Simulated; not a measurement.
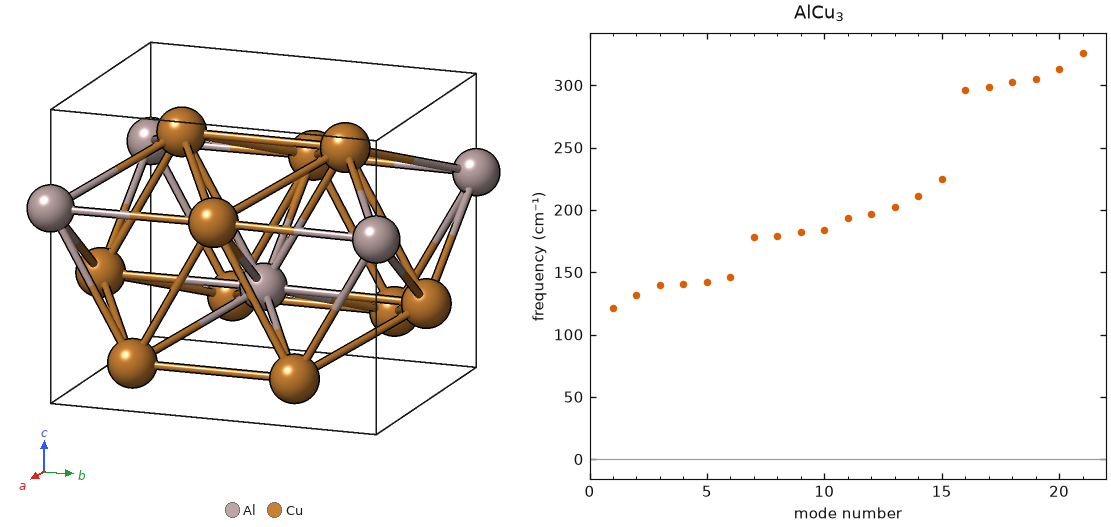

The figure shows the zone-centre optical phonon frequencies (the three acoustic modes are left out) for AlCu₃, space group Pmmn (No. 59). The conventional cell is drawn beside the plot.

Structure:
```
CELL_PARAMETERS angstrom
4.12567 0.00000 0.00000
0.00000 5.06200 0.00000
0.00000 0.00000 4.41967
ATOMIC_POSITIONS crystal
Al 0.00000 0.00000 0.66414
Al 0.50000 0.50000 0.33586
Cu 0.00000 0.50000 0.66840
Cu 0.50000 0.00000 0.33160
Cu 0.00000 0.25109 0.16369
Cu 0.00000 0.74891 0.16369
Cu 0.50000 0.24891 0.83631
Cu 0.50000 0.75109 0.83631
```

Computed with an electronic-structure code: harmonic phonon frequencies at the zone centre with atoms at rest in the given cell, without the long-range term of polar modes, the three translations left out, imaginary frequencies are negative; plane waves with PAW datasets, Γ-centred k mesh. Level: LDA, no spin polarisation.

```
       setting            value
   wave cutoff           420 eV
        k mesh            8×8×8
   occupations      Fermi–Dirac
smearing width          0.15 eV
      pressure            0 GPa
 phonon method  linear response
```

What do the frequencies say about stability?

Answer. No frequency is imaginary, so the structure is stable to these displacements (zone-boundary modes weren't tested here).

Where does the highest mode lie?

Answer. The highest mode lies at 325.5 cm⁻¹.

Keep in mind: metal sensitive to the k mesh.

The computed values:

| frequency (cm⁻¹) |
| --- |
| 121.6 |
| 132.0 |
| 139.9 |
| 140.2 |
| 142.2 |
| 146.5 |
| 178.6 |
| 179.3 |
| 182.4 |
| 183.9 |
| 193.6 |
| 196.4 |
| 201.9 |
| 211.5 |
| 225.0 |
| 296.3 |
| 298.9 |
| 302.4 |
| 305.0 |
| 313.3 |
| 325.5 |

The LDA phonon run behind this took 8.3 min of wall time on 4 threads of Intel Xeon at 2.7 GHz, with a peak memory of 3.5 GiB. The command was `dft run input.yaml --threads 4 --pin off --max-ram 12288MiB --backend cpu --events-out ev --progress --plain --runs-dir out`. The host was shared, and the program was a development build.
